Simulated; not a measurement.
# B$_{5}$As$_{4}$ (slab): what the fields show

Input file:

```
crystal:
  lattice:
    - [3.371397318, 0.0, 0.0]
    - [0.0, 3.371397318, 0.0]
    - [0.0, 0.0, 24.5357516225]
  atoms:
    - { symbol: B, position: [0.5, 0.5, 0.3056763907], spin: 1.0 }
    - { symbol: As, position: [0.5, 0.0, 0.3542572931] }
    - { symbol: B, position: [0.0, 0.0, 0.4028381954] }
    - { symbol: As, position: [0.0, 0.5, 0.4514190977] }
    - { symbol: B, position: [0.5, 0.5, 0.5] }
    - { symbol: As, position: [0.5, 0.0, 0.5485809023] }
    - { symbol: B, position: [0.0, 0.0, 0.5971618046] }
    - { symbol: As, position: [0.0, 0.5, 0.6457427069] }
    - { symbol: B, position: [0.5, 0.5, 0.6943236093], spin: 1.0 }
basis:
  ecutwfc: 420
kpoints:
  mp_grid: { grid: [8, 8, 1] }
hamiltonian:
  xc: pbesol
scf:
  occupations: { method: gaussian, width: 0.05 }
output:
  forces: true
  stress: true
  eigenvalues: true
  populations: true
  write_density: true
  write_potential: true
  elf: true
  volumetric_format: npy
magnetization:
  spin_polarized: true
efield:
  axis: 3
  dipole_correction: true
  ramp_width: 0.04
```

Run with:

```sh
dft run input.yaml --threads 1 --pin off --max-ram 2560MiB --backend cpu --events-out ev --progress --plain --runs-dir out
```

Not relaxed (largest force 1.5 eV/Å); spin-polarised.

All numbers below come from DFT PBEsol, scalar-relativistic, plane waves, PAW.

The density is the valence pseudo-density of a PAW calculation; it isn't the true density close to the nuclei.

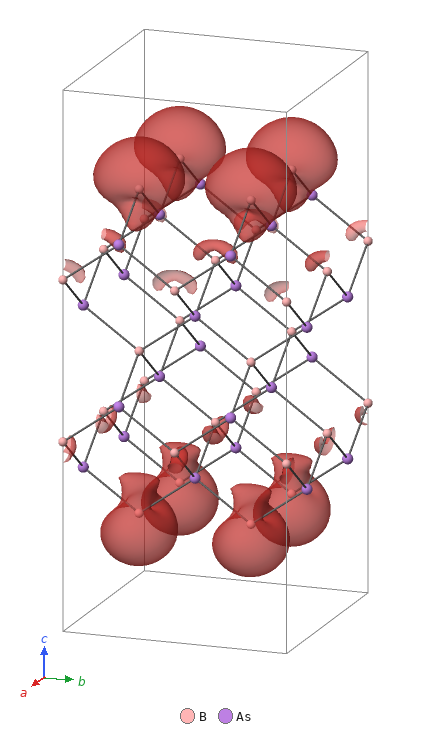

Figure 1. Isosurface of the spin density (up minus down) at +0.04 e/Å³ (red), seen at an oblique angle. Sticks mark near contacts.

Describe the spin distribution.

The largest spin moments sit on B: +0.5 μB (×2) in one cell of 9 atoms: parallel main moments (a ferromagnetic arrangement) in this solution. The cell of the calculation (9 atoms) carries 2.5 μB of net spin moment.

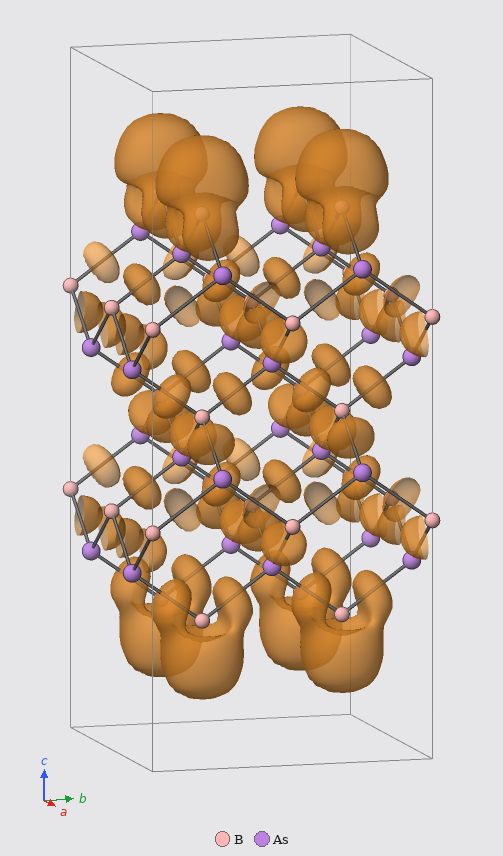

Figure 2. Isosurface of the ELF at 0.75 (orange), seen slightly off an axis. Core shells and regions of very low density are left out. Sticks mark near contacts.

Identify the bonds, lone pairs and shells in this picture.

At this value the surface marks out twelve regions between bonded As–B atoms and two regions on B in which the atom's valence shell and bonds are merged, counted in one cell of 9 atoms. Counts are for one cell; the picture repeats the cell along the surface.


B–As (2.06 Å): the ELF peaks at about 0.90 between the atoms.

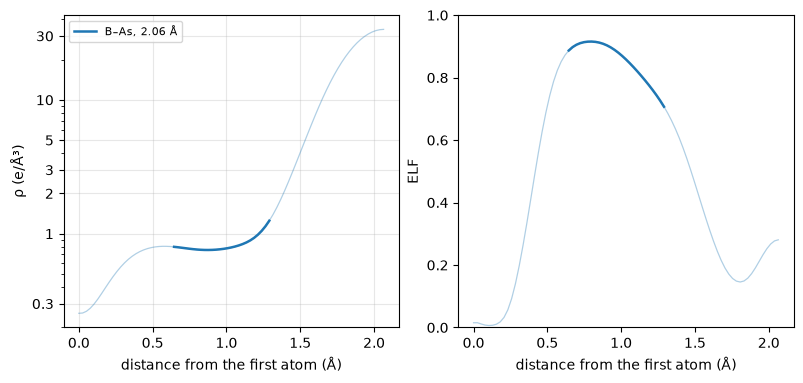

Figure 3. Valence electron density and ELF along straight lines between neighbouring atoms. Thin, pale parts lie inside the atomic spheres.

What can be read from the curves?

B–As (2.06 Å): the density is about 0.79 e/Å³ at the midpoint; the ELF peaks at about 0.90 between the atoms.

Does the calculation give a band gap?

It is gapless in this calculation (a metal or semimetal).

Timing: the PBEsol single point behind this (9 atoms in its input) needed 3.8 min on one thread of Intel Xeon at 2.5 GHz (Skylake/Cascade Lake), with a peak memory of 0.77 GiB. The host was shared, and the program was a development build.
